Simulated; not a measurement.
GW calculation of K₂Se

System: K₂Se (Fm-3m, 3 atoms in the cell).
Method: DFT, LDA, plane waves, PAW, no spin polarisation.

The structure derives from an entry of the Crystallography Open Database. The geometry comes from this level: r2SCAN. It belongs to a series of runs on one base structure; here: G0W0 settings.

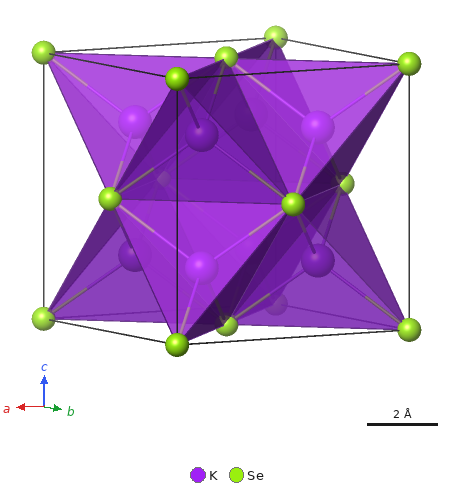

Fig. 1: The input geometry (polyhedral view of the cell 4 times as large as that of the calculation, set on its symmetry axes, seen at an oblique angle; polyhedra are completed across the faces of the cell).

### Input file
```yaml
crystal:
  lattice:
    - [0.0, 3.840479128, 3.840479128]
    - [3.840479128, 0.0, 3.840479128]
    - [3.840479128, 3.840479128, 0.0]
  atoms:
    - { symbol: K, position: [0.25, 0.25, 0.25] }
    - { symbol: K, position: [0.75, 0.75, 0.75] }
    - { symbol: Se, position: [0.0, 0.0, 0.0] }
kpoints:
  mp_grid: { grid: [2, 2, 2] }
hamiltonian:
  xc: lda
scf:
  occupations: { method: fixed }
gw:
  n_empty_bands: 60
  ecut_chi: 80
  qp_bands: [v1, c1]
  qp_kpoints: band_edges
  screening: { model: godby_needs }
  plasmon_pole_fit_frequency: 5
```

Launched with:
```bash
dft run input.yaml --threads 4 --pin off --max-ram 3686MiB --backend cpu --events-out ev --progress --plain --runs-dir out
```

### Output
```
Engine: dft, x86_64-unknown-linux-gnu
Pseudopotentials: kind: paw
Pseudopotential: K, paw, valence charge 9, recommended cutoff 420 eV (normal), K.paw
Pseudopotential: Se, paw, valence charge 16, recommended cutoff 420 eV (normal), Se.paw
Functional definition: SPW92
  exchange = slater_x
  correlation = pw_c
Crystal: 3 atoms, lattice volume = 113.289 Å³
Basis set: ecut = 420 eV, 2229 PW (Γ)
Bands: 21, of which v1, the nominal top of the filled ones, is band 17 counted from 1 (16 counted from 0)
Symmetry: 48 space group operations
Space group: Fm-3m (ITA 225), of the structure as read, at distance tolerance 4.8e-5 Å
k-points: 3 of 8
Non-local potential: K, projectors of the file, l = 0: 3, l = 1: 2, l = 2: 2
Non-local potential: Se, projectors of the file, l = 0: 2, l = 1: 2, l = 2: 3, l = 3: 1
PAW form: soft (Blöchl's): semilocal exchange-correlation on the pseudo side does not see the compensation charge
PAW frozen core: K, regenerated for the run's functional, and the local potential with it (the file was generated under x = pbe(κ = 0.804, μ = 0.2195149727645171), c = pbe(β = 0.06672455060314922))
PAW frozen core: Se, regenerated for the run's functional, and the local potential with it (the file was generated under x = pbe(κ = 0.804, μ = 0.2195149727645171), c = pbe(β = 0.06672455060314922))
PAW one-centre angular grid: K, 110 points (default); XC on 64 Gauss nodes
PAW one-centre angular grid: Se, 590 points (default); XC on 64 Gauss nodes
Initial density: superposition of atomic densities (neutral atoms: chi_scale 0, normalization atom), corrected by the library's trained network
Initial wavefunctions: pseudopotential atomic-orbital guess
Functional: x = slater, c = lda
SCF iter   1: F=—  HF=-8379.013920 eV  |F-HF|=—  |Δ(HF+E_count)|=         —  Δρ=4.71e-3  dr2=1.32e-2  ethr=1.77e-3  ⟨swp⟩=4.7  Hψ=257  notcnv=0  defer=5
preconditioner: auto → none  [insulator: Δε(μ)=1.860 eV  Ē_g=13.602 eV  n_scr=14 (ndim 8)  ℏωp=15.6 eV  f_vac=0.194  ε∞_Penn≈2.3]
SCF iter   2: F=—  HF=-8379.009192 eV  |F-HF|=—  |Δ(HF+E_count)|=   4.73e-3  Δρ=2.02e-3  dr2=2.19e-3  ethr=3.88e-5  ⟨swp⟩=3.0  Hψ=122  notcnv=0  defer=5
SCF iter   3: F=—  HF=-8379.008638 eV  |F-HF|=—  |Δ(HF+E_count)|=   5.53e-4  Δρ=9.88e-4  dr2=4.24e-4  ethr=6.45e-6  ⟨swp⟩=2.0  Hψ=82  notcnv=0  defer=5
SCF iter   4: F=—  HF=-8379.008507 eV  |F-HF|=—  |Δ(HF+E_count)|=   1.32e-4  Δρ=1.13e-4  dr2=6.91e-6  ethr=1.25e-6  ⟨swp⟩=2.0  Hψ=75  notcnv=0  defer=3
SCF iter   5: F=—  HF=-8379.008505 eV  |F-HF|=—  |Δ(HF+E_count)|=   1.89e-6  Δρ=1.53e-5  dr2=1.47e-7  ethr=2.03e-8  ⟨swp⟩=2.0  Hψ=114  notcnv=0  defer=1
SCF iter   6: F=-8379.008505 eV  HF=-8379.008505 eV  |F-HF|=1.35e-8  |Δ(HF+E_count)|=   2.48e-8  Δρ=3.03e-6  dr2=5.32e-9  ethr=2.94e-10  ⟨swp⟩=4.3  Hψ=198  notcnv=0
SCF 1 converged in 6 iterations: F = -8379.008505 eV  dr2 = 5.32e-9
  greatest PAW one-centre occupation: 1.000 electrons in one spin orbital (limit 2), on the Se atom at site 2 (counted from 0), in its partial waves of l = 2
```

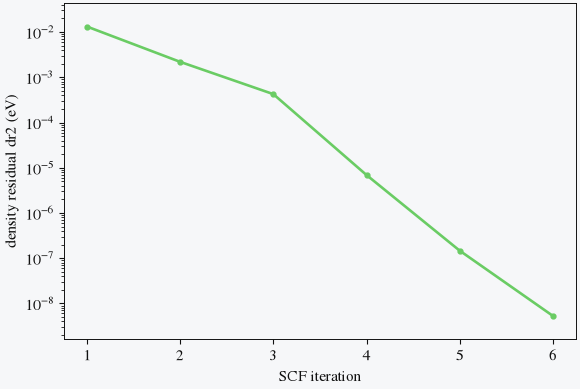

Fig. 2: Convergence of the self-consistent field: density residual dr2 against the SCF iteration. The residual falls at every step.

```
NSCF: frozen V_eff on 3 k-points
G₀W₀ screening: q 1/3
G₀W₀ screening: q 2/3
G₀W₀ screening: q 3/3
G₀W₀ self-energy: k 1/3
G₀W₀ self-energy: k 2/3
G₀W₀ self-energy: k 3/3
NSCF: frozen V_eff on 1 k-points
NSCF: frozen V_eff on 1 k-points
SCF converged after 6 iterations
Free energy (F): -8379.008505 eV
Harris-Foulkes:  -8379.008505 eV  (|F-HF|=1.35e-8)
Internal energy: -8379.008505 eV  (E = F + TS)
E sigma→0 (E₀):  -8379.008505 eV
Fermi energy:    2.584693 eV
--- Per-component energies (eV) ---
  E_band       = -653.225180
  E_kinetic    = 627.422409
  E_local      = -4298.208364  (includes V_loc(G=0)·N_el)
  E_nonlocal   = -558.781516
  E_hartree    = 1924.881543
  E_xc         = -369.941796
  E_vxc        = -426.106733  (∫ρ·V_xc dr)
  E_paw        = -3312.228899  (= ΣΔE_a)
  E_vpaw       = 152.688288  (= ΣTr[D̂ρ^β])
  E_aug_tail   = -0.000599  (compensation charges beyond the density's cutoff)
  E_ewald      = -2394.883645
  E_core_change = 2.732362  (= ΣΔE_core)
  E_smearing   = -0.000000  (= −TS)
  E_closure    = -0.000000  (closes the sum)
  Σ components = -8379.008505   (vs F -8379.008505, Δ=0.00e0)
--- Band table (eV) ---
  k-point 0: bands = ["-42.4169", "-42.4169", "-42.4169", "-42.4153", "-42.4153", "-26.5078", "-26.4499", "-10.2831", "-10.2831", "-10.2831", "-10.0957", "-10.0957", "-10.0957", "-7.4801", "2.4430", "2.4430", "2.4430", "4.4143", "7.6665", "7.6665", "9.6689"]
  k-point 1: bands = ["-42.4169", "-42.4169", "-42.4169", "-42.4153", "-42.4153", "-26.4782", "-26.4782", "-10.2830", "-10.2092", "-10.1995", "-10.1995", "-10.1910", "-10.1910", "-7.3106", "1.8713", "2.5509", "2.5509", "6.7819", "7.0425", "7.8767", "7.8767"]
  k-point 2: bands = ["-42.4169", "-42.4169", "-42.4169", "-42.4153", "-42.4153", "-26.4875", "-26.4683", "-10.4518", "-10.3306", "-10.3306", "-10.0668", "-10.0668", "-10.0428", "-7.2696", "1.7667", "2.5847", "2.5847", "5.7020", "7.2495", "8.7064", "8.8638"]
--- G₀W₀: ω_p = 5.0000 eV, 8 q-points, 60 empty bands' worth ---
  eigenvalues of the whole cell's RPA ε∞ on this k-mesh (on a slab, of 1 + 4πα/V) = 4.6534, 4.6534, 4.6534; static W/v taken at q = 0 is 0.214895
  GN-PPA: 70622/266461 pairs with Re ω̃² < 0 across q-mesh
  bands read: the sum over 77 bands ends inside a degenerate multiplet in 1 slot, whose members it reads at an even weight; the widest, k=0: bands 76 to 78 (counted from 1) at 2/3 each
  gw.qp_kpoints: band_edges: 3 of 3 stored k-points solved, in 1 pass; an edge of the gap read off the rows below is read off those points alone
    ik  band        ε_KS         Σx   Σc(E_QP)       V_xc       Z   E_QP_lin       E_QP  E_QP is
     0    17      2.4430   -15.9577     2.5203   -12.9842  0.7246     1.9863     1.9898  root
     0    18      4.4143    -3.7084    -3.1503    -7.6258  0.7628     5.1940     5.1814  root
     1    17      2.5509   -16.3361     2.5436   -13.3413  0.7237     2.0966     2.0998  root
     1    18      6.7819    -4.1695    -3.4807    -8.6069  0.7570     7.7592     7.7386  root
     2    17      2.5847   -16.5003     2.5493   -13.4822  0.7232     2.1125     2.1159  root
     2    18      5.7020    -2.6929    -3.1360    -6.4709  0.7604     6.3537     6.3440  root
```

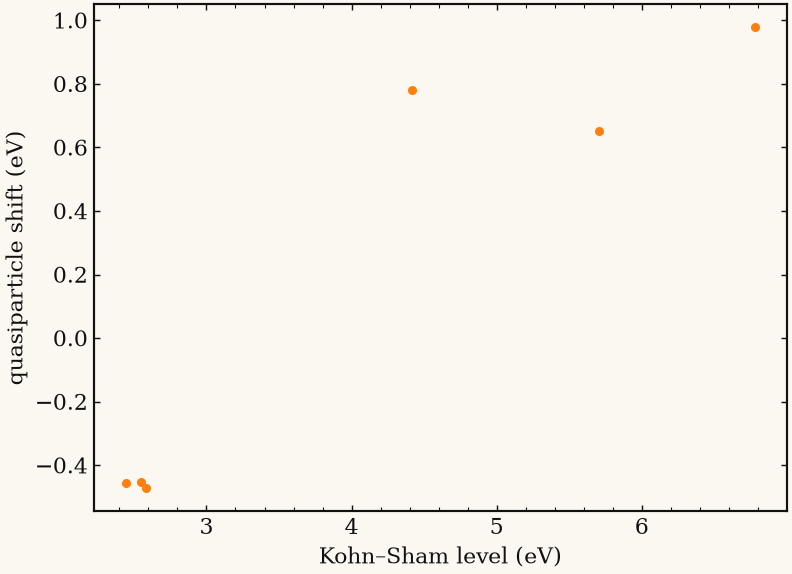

Fig. 3: Quasiparticle corrections (linearised) against the Kohn–Sham levels, for the bands and k-points computed. On this mesh the gap goes from 1.83 to 3.07 eV.

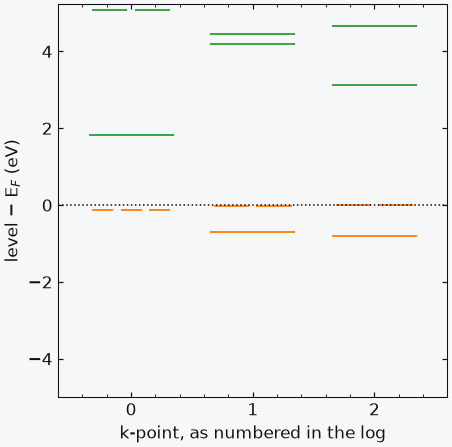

Fig. 4: Kohn–Sham levels near the Fermi level (dotted) at the few k-points that the log prints; levels within 0.02 eV of each other stand side by side. Among these points the highest filled and lowest empty levels are 1.83 eV apart, which is the gap on the mesh.

### Summary

```json
{"quantity": "outcome", "value": "converged"}
{"quantity": "space group (tolerance 0.01 Å)", "value": "Fm-3m (225)"}
{"quantity": "electrons treated", "value": "34"}
{"quantity": "free energy", "value": "−8379.0085 eV"}
{"quantity": "Fermi energy", "value": "2.585 eV"}
{"quantity": "gap on the k-point mesh", "value": "1.83 eV"}
{"quantity": "quasiparticle gap on the mesh", "value": "3.07 eV"}
{"quantity": "hardware", "value": "4 threads of an x86-64 CPU, shared host"}
{"quantity": "wall time", "value": "2.4 s (CPU time 3.9 s)"}
{"quantity": "peak memory", "value": "0.48 GiB"}
```

### Remarks

Settings chosen away from the usual ones: G0W0 settings. The GW levels are not extrapolated in basis or mesh. The k-point mesh is coarse for a cell of this size, so the results may not be converged.
